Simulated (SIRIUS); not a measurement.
**Energy of Rh along an even scaling of the cell**

System: Rh (Fm-3m, 1 atom in the cell).
Method: Kohn-Sham DFT of a periodic cell, PBEsol, dojo-sr-pbesol-0.4.1-standard, no spin polarisation (SIRIUS 7.10.0).

The 7 runs differ only in the geometry, by an even scaling of the cell at fixed fractional positions. The structure derives from an entry of the Crystallography Open Database.

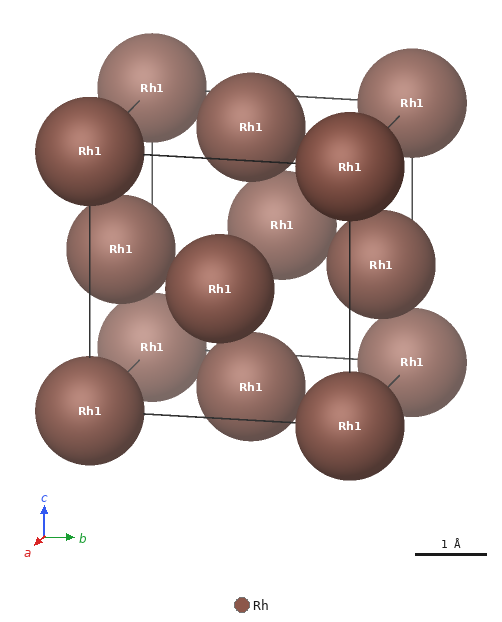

Figure 1. The structure of run 4 (spheres-only view of the cell 4 times as large as that of the calculation, set on its symmetry axes, seen slightly off an axis; atoms are numbered from 1 in the order of the input). An atom can appear more than once, as a periodic image.

### Input of run 4
```
{
  "control": {
    "processing_unit": "cpu",
    "verbosity": 2,
    "num_bands_to_print": 16,
    "print_forces": true,
    "print_stress": true
  },
  "parameters": {
    "electronic_structure_method": "pseudopotential",
    "xc_functionals": ["XC_GGA_X_PBE_SOL", "XC_GGA_C_PBE_SOL"],
    "gk_cutoff": 9.4,
    "pw_cutoff": 18.8,
    "ngridk": [12, 12, 12],
    "shiftk": [0, 0, 0],
    "smearing": "fermi_dirac",
    "smearing_width": 0.0018374661,
    "num_bands": 16,
    "num_mag_dims": 0,
    "num_dft_iter": 100,
    "energy_tol": 1e-08,
    "density_tol": 1e-06
  },
  "iterative_solver": {
    "type": "davidson",
    "min_tolerance": 1e-09,
    "tolerance_scale": [0.1, 0.25]
  },
  "mixer": {
    "type": "anderson",
    "beta": 0.7,
    "max_history": 8
  },
  "settings": {
    "tol_ne": 1e-10,
    "pseudo_grid_cutoff": 6.5
  },
  "unit_cell": {
    "lattice_vectors": [
      [0.0, 3.586416725621, 3.586416725621],
      [3.586416725621, 0.0, 3.586416725621],
      [3.586416725621, 3.586416725621, 0.0]
    ],
    "atom_coordinate_units": "lattice",
    "atom_types": ["Rh"],
    "atom_files": {
      "Rh": "Rh.json"
    },
    "atoms": {
      "Rh": [
        [0.0, 0.0, 0.0]
      ]
    }
  }
}
```

Command:
```bash
upf_to_json Rh.upf
OMP_NUM_THREADS=1 sirius.scf --input=sirius.json --output=out.json --task=0
```

Run 3 differs from it as follows:
```diff
-      [0.0, 3.586416725621, 3.586416725621],
-      [3.586416725621, 0.0, 3.586416725621],
-      [3.586416725621, 3.586416725621, 0.0]
+      [0.0, 3.562346089476, 3.562346089476],
+      [3.562346089476, 0.0, 3.562346089476],
+      [3.562346089476, 3.562346089476, 0.0]
```

### Results, with one run withheld

| run | volume per atom (Å³) | free energy per atom, from the lowest run given (meV) | pressure (GPa) |
| --- | --- | --- | --- |
| 1 | 12.851 | 32.13 | 16.93 |
| 2 | 13.125 | 9.65 | 9.31 |
| 3 | 13.398 | ? | ? |
| 4 | 13.671 | 0.00 | −3.39 |
| 5 | 13.945 | 10.15 | −8.65 |
| 6 | 14.218 | 28.73 | −13.28 |
| 7 | 14.492 | 54.76 | −17.37 |

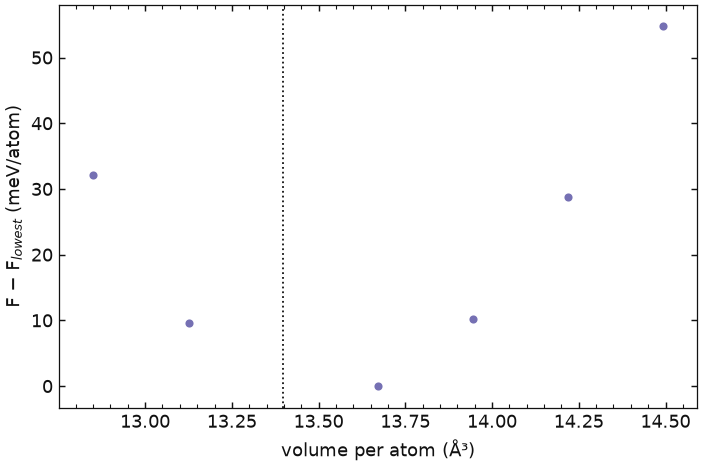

Figure 2. Free energy per atom of the runs given; the dotted line marks run 3.

What should run 3 give?

A cubic polynomial in V^(−2/3) (the Birch–Murnaghan form), fitted to the 6 runs given, misses them by at most 0.03 meV per atom. With x = V^(−2/3) − 0.17469 Å⁻², it reads F = 0.56197 − 2758.6 x + 8.9208e+05 x² + 2.8924e+06 x³ (meV per atom). At run 3 it gives −0.56 meV per atom, and the run itself gives −0.59. The slope of the fit gives a pressure −dF/dV of 2.69 GPa there, and the run prints 2.57 GPa. The two needn't agree exactly: the fit is approximate, and the printed stress is taken on a finite basis. The fit has its minimum at 13.518 Å³ per atom, where V d²F/dV² gives 296 GPa: the bulk modulus at this level, since symmetry fixes the shape and the positions.

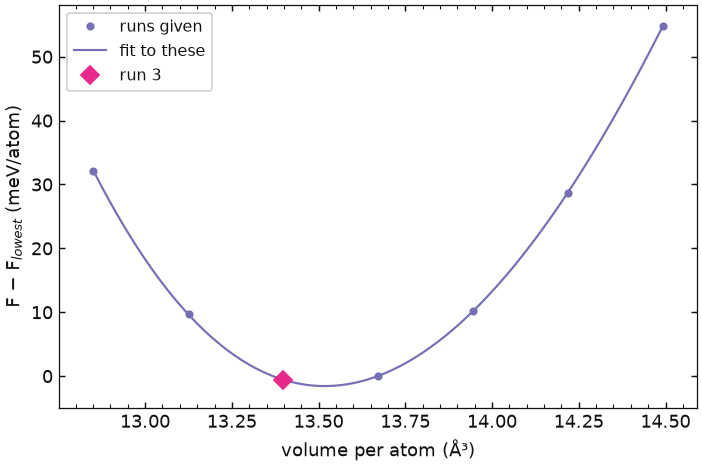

Figure 3. The fit and the withheld run.

### Some lines of the output (run 3)
```
[...]
[find] Free energy (E-TS)             :    -117.21604533 (Ha),    -234.43209065 (Ry)
[find] Efermi                         :       0.85579128
[find] Total energy                   :    -117.21575750 (Ha),    -234.43151500 (Ry)
[find] Free energy (E-TS)             :    -117.21604551 (Ha),    -234.43209103 (Ry)
[find] Efermi                         :       0.85592495
[find] Total energy                   :    -117.21575754 (Ha),    -234.43151508 (Ry)
[find] Free energy (E-TS)             :    -117.21604552 (Ha),    -234.43209105 (Ry)
[find] Efermi                         :       0.85594359
[find] Total energy                   :    -117.21575755 (Ha),    -234.43151511 (Ry)
[find] Efermi                         :       0.85594930
[find] Total energy                   :    -117.21575755 (Ha),    -234.43151510 (Ry)
[find] Efermi                         :       0.85594803
[find] Efermi                         :       0.85594735
[find] Efermi                         :       0.85594743
```

Timing: 7 timed runs behind this (PBEsol single point) took 24 to 37 s of wall time each (median 36 s), on one thread of Arm Neoverse V1. The hosts were shared, so the times are rough.
